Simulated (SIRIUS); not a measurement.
## HfN: 7 runs along one coordinate

System: HfN (2 atoms in the cell).
Method: Kohn-Sham DFT of a periodic cell, PBEsol, dojo-sr-pbesol-0.4.1-standard, no spin polarisation (SIRIUS 7.12.0).

The 7 runs differ only in the geometry, by an even scaling of the cell at fixed fractional positions. The structure derives from a Materials Project entry.

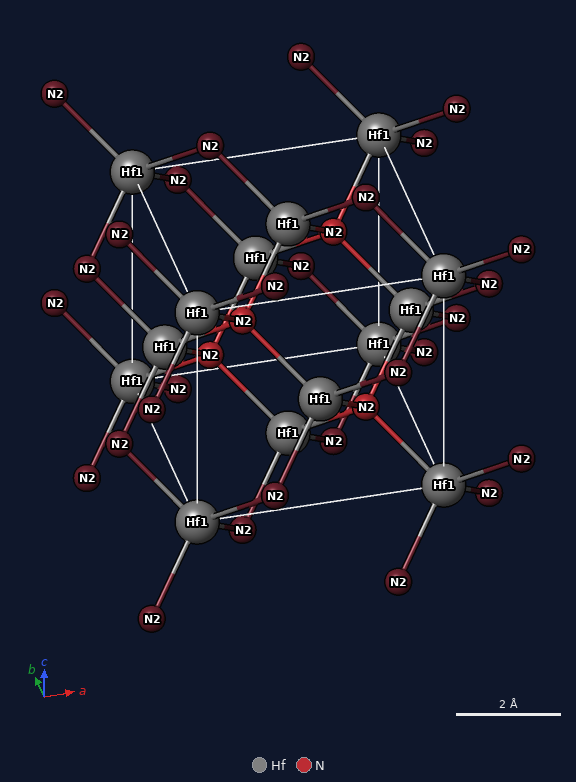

Figure 1. The structure of run 4 (ball-and-stick view of the cell 4 times as large as that of the calculation, set on its symmetry axes, seen at an oblique angle; neighbours outside the cell are drawn fainter; atoms are numbered from 1 in the order of the input).

### Input of run 4
```
{
  "control": {
    "processing_unit": "cpu",
    "verbosity": 2,
    "num_bands_to_print": 16,
    "print_forces": true,
    "print_stress": true
  },
  "parameters": {
    "electronic_structure_method": "pseudopotential",
    "xc_functionals": ["XC_GGA_X_PBE_SOL", "XC_GGA_C_PBE_SOL"],
    "gk_cutoff": 9.2,
    "pw_cutoff": 18.4,
    "ngridk": [9, 9, 9],
    "shiftk": [0, 0, 0],
    "smearing": "fermi_dirac",
    "smearing_width": 0.0018374661,
    "num_bands": 16,
    "num_mag_dims": 0,
    "num_dft_iter": 100,
    "energy_tol": 1e-08,
    "density_tol": 1e-06
  },
  "iterative_solver": {
    "type": "davidson",
    "min_tolerance": 1e-10
  },
  "mixer": {
    "type": "anderson",
    "beta": 0.7,
    "max_history": 8
  },
  "settings": {
    "tol_ne": 1e-10,
    "pseudo_grid_cutoff": 6.5
  },
  "unit_cell": {
    "lattice_vectors": [
      [0.0, 0.707106781187, 0.707106781187],
      [0.707106781187, 0.0, 0.707106781187],
      [0.707106781187, 0.707106781187, 0.0]
    ],
    "lattice_vectors_scale": 6.5604536516,
    "atom_coordinate_units": "lattice",
    "atom_types": ["Hf", "N"],
    "atom_files": {
      "N": "N.json",
      "Hf": "Hf.json"
    },
    "atoms": {
      "Hf": [
        [0.0, 0.0, 0.0]
      ],
      "N": [
        [0.25, 0.25, 0.25]
      ]
    }
  }
}
```

Command:
```bash
upf_to_json N.upf
upf_to_json Hf.upf
OMP_NUM_THREADS=1 sirius.scf --input=sirius.json --output=out.json --task=0
```

Lattice vectors (Å) and fractional positions of run 4:
```
   0.000000    2.454822    2.454822
   2.454822    0.000000    2.454822
   2.454822    2.454822    0.000000
Hf  0.000000  0.000000  0.000000
N   0.250000  0.250000  0.250000
```

Run 2 has the same physical settings and fractional positions; its lattice vectors (Å) are:
```
   0.000000    2.421645    2.421645
   2.421645    0.000000    2.421645
   2.421645    2.421645    0.000000
```

### Results, with one run withheld

| run | volume per atom (Å³) | free energy per atom, from the lowest run given (meV) | pressure (GPa) |
| --- | --- | --- | --- |
| 1 | 13.906 | 9.25 | 7.13 |
| 2 | 14.201 | ? | ? |
| 3 | 14.497 | 0.00 | −1.81 |
| 4 | 14.793 | 6.91 | −5.63 |
| 5 | 15.089 | 20.53 | −9.07 |
| 6 | 15.385 | 40.19 | −12.18 |
| 7 | 15.681 | 65.29 | −14.97 |

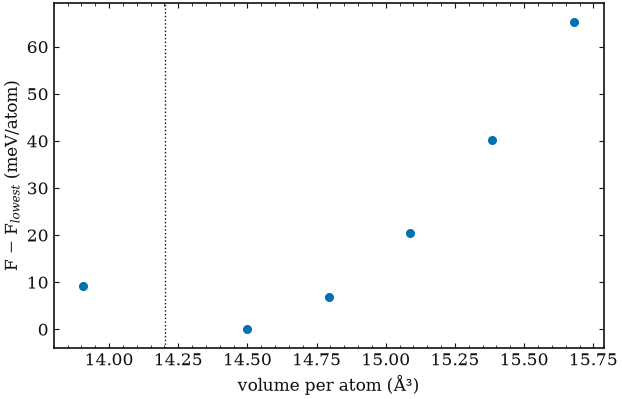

Figure 2. Free energy per atom of the runs given; the dotted line marks run 2.

What should run 2 give?

A cubic polynomial in V^(−2/3) (the Birch–Murnaghan form), fitted to the 6 runs given, misses them by under 0.01 meV per atom. With x = V^(−2/3) − 0.16535 Å⁻², it reads F = 9.9547 − 5544.1 x + 7.1821e+05 x² + 1.4864e+05 x³ (meV per atom). At run 2 it gives 0.52 meV per atom, and the run itself gives 0.50. The slope of the fit gives a pressure −dF/dV of 2.44 GPa there, and the run prints 2.42 GPa. The fit has its minimum at 14.367 Å³ per atom, where V d²F/dV² gives 204 GPa: the bulk modulus at this level, since symmetry fixes the shape and the positions.

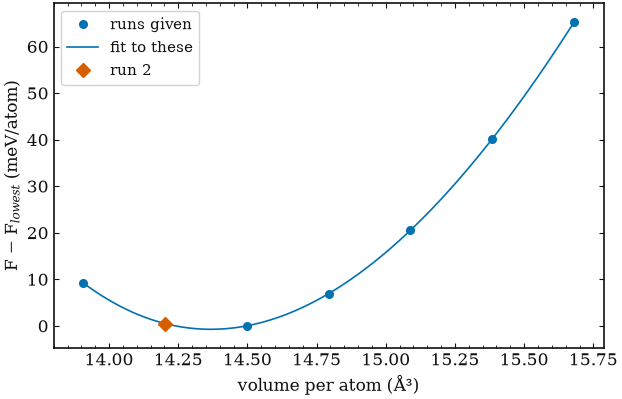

Figure 3. The fit and the withheld run.

### Some lines of the output (run 2)
```
[...]
[find] Free energy (E-TS)             :     -66.83341913 (Ha),    -133.66683825 (Ry)
[find] Efermi                         :       0.52690923
[find] Total energy                   :     -66.83322780 (Ha),    -133.66645560 (Ry)
[find] Free energy (E-TS)             :     -66.83341917 (Ha),    -133.66683834 (Ry)
[find] Efermi                         :       0.52691177
[find] Total energy                   :     -66.83322781 (Ha),    -133.66645562 (Ry)
[find] Free energy (E-TS)             :     -66.83341918 (Ha),    -133.66683836 (Ry)
[find] Efermi                         :       0.52691226
[find] Efermi                         :       0.52691216
[find] Total energy                   :     -66.83322781 (Ha),    -133.66645563 (Ry)
[find] Efermi                         :       0.52691238
[find] Efermi                         :       0.52691221
[find] Efermi                         :       0.52691241
[find] Efermi                         :       0.52691235
```

Notes: Spin–orbit coupling is left out, which matters for Hf. The cell holds an odd number of electrons but the run has no spin polarisation.

Cost: 7 timed runs behind this (PBEsol single point; inputs of 2 atoms) needed 41 to 72 s of wall time each (median 58 s), on one thread of Intel Xeon Platinum 8259CL (Skylake/Cascade Lake). The hosts were shared, so the times are rough.
